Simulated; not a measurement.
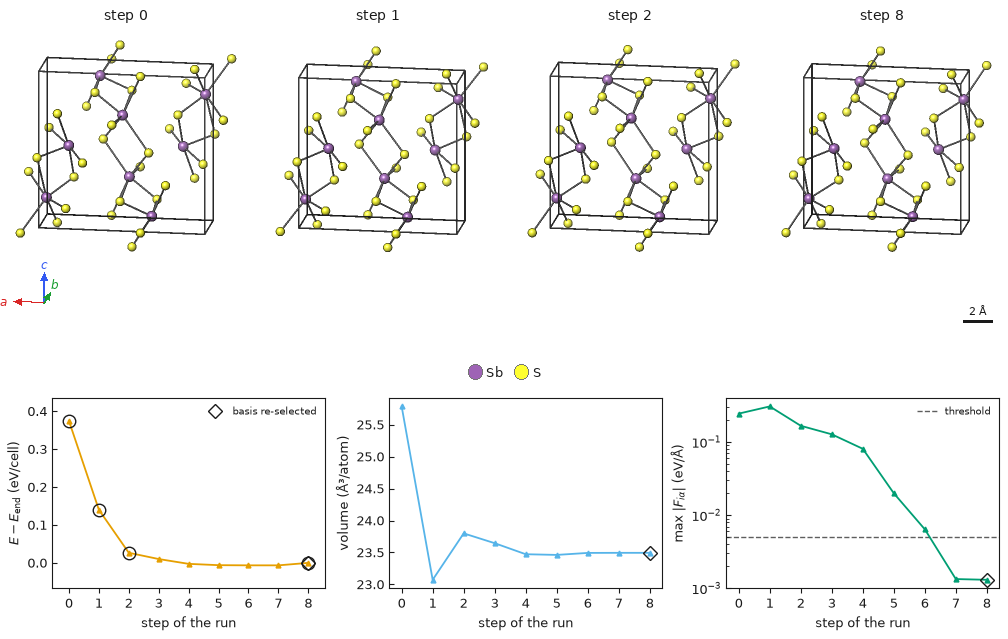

Frames of a relaxation of solid Sb2S3 (built on the database structure type), marked on the history of the run. Style: ball-and-stick. Shown: the cell of the calculation, from a free direction.

The calculation used DFT, PBE-D3(BJ), plane waves, PAW.

The input:
```yaml
crystal:
  lattice:
    - [11.80011845, 0.0, 0.0]
    - [0.0, 3.84473291, 0.0]
    - [0.0, 0.0, 11.36714114]
  atoms:
    - { symbol: Sb, position: [0.8573504, 0.75, 0.46558362] }
    - { symbol: Sb, position: [0.1426496, 0.25, 0.53441638] }
    - { symbol: Sb, position: [0.6426496, 0.25, 0.96558362] }
    - { symbol: Sb, position: [0.3573504, 0.75, 0.03441638] }
    - { symbol: Sb, position: [0.9669436, 0.25, 0.17308267] }
    - { symbol: Sb, position: [0.0330564, 0.75, 0.82691733] }
    - { symbol: Sb, position: [0.5330564, 0.75, 0.67308267] }
    - { symbol: Sb, position: [0.4669436, 0.25, 0.32691733] }
    - { symbol: S, position: [0.87592716, 0.75, 0.06146949] }
    - { symbol: S, position: [0.12407284, 0.25, 0.93853051] }
    - { symbol: S, position: [0.62407284, 0.25, 0.56146949] }
    - { symbol: S, position: [0.37592716, 0.75, 0.43853051] }
    - { symbol: S, position: [0.04854145, 0.75, 0.37923204] }
    - { symbol: S, position: [0.95145855, 0.25, 0.62076796] }
    - { symbol: S, position: [0.45145855, 0.25, 0.87923204] }
    - { symbol: S, position: [0.54854145, 0.75, 0.12076796] }
    - { symbol: S, position: [0.30024927, 0.25, 0.18854761] }
    - { symbol: S, position: [0.69975073, 0.75, 0.81145239] }
    - { symbol: S, position: [0.19975073, 0.75, 0.68854761] }
    - { symbol: S, position: [0.80024927, 0.25, 0.31145239] }
kpoints:
  mp_grid: { grid: [2, 6, 2] }
hamiltonian:
  xc: pbe
  dispersion: d3bj
scf:
  occupations: { method: fermi_dirac, width: 0.02 }
relax:
  f_tol: 0.005
  cell: {}
```

**What happens along the run?**

The largest moves relative to the cell, 0.14 Å, are those of S17, S18, S19 and S20. S19 goes along [2 0 1]. Largest moves by element: S 0.14 Å, Sb 0.13 Å. The drawn cell changes as follows: a 11.800 → 11.177 Å (−5.3 %), b unchanged at 3.845 Å, c 11.367 → 10.934 Å (−3.8 %); the volume changes by −8.9 %. Near-neighbour distances that change, for instance: Sb5–S10 3.248 → 3.018 Å, Sb5–S13 3.180 → 3.016 Å, Sb5–S20 2.519 → 2.570 Å, Sb1–S13 2.460 → 2.502 Å. Among the angles between lasting bonds that change: S10–Sb6–S19 89.0° → 84.6°, Sb2–S19–Sb6 102.2° → 99.9°. The space group stays Pnma (No. 62). Over 7 accepted moves (8 points after the start) the energy falls by 0.375 eV per cell of the calculation. Largest force component: 0.25 eV/Å at the start, 0.0013 eV/Å at the end. The pressure goes from −0.87 to 0.00 GPa. At 1 point the geometry stayed and the basis and grid were re-selected for the new cell (energy shift of 6.6 meV per cell of the calculation at most each time). Energy changes below include the shifts from bases selected anew. From step 0 to 1: S atoms move most (0.15 Å), volume −10.5 %, energy −0.234 eV per cell of the calculation. From step 1 to 2: S atoms move most (0.09 Å), volume +3.1 %, energy −0.114 eV per cell of the calculation. From step 2 to 8: Sb atoms move most (0.08 Å), volume −1.3 %, energy −26.6 meV per cell of the calculation.

Run time: the PBE-D3(BJ) relaxation behind this (20 atoms in its input) took 30 s (wall time) on one NVIDIA H100 GPU, with 4 threads of AMD EPYC 7R13 (Zen 3). The host was shared with other jobs. The program was a development build.
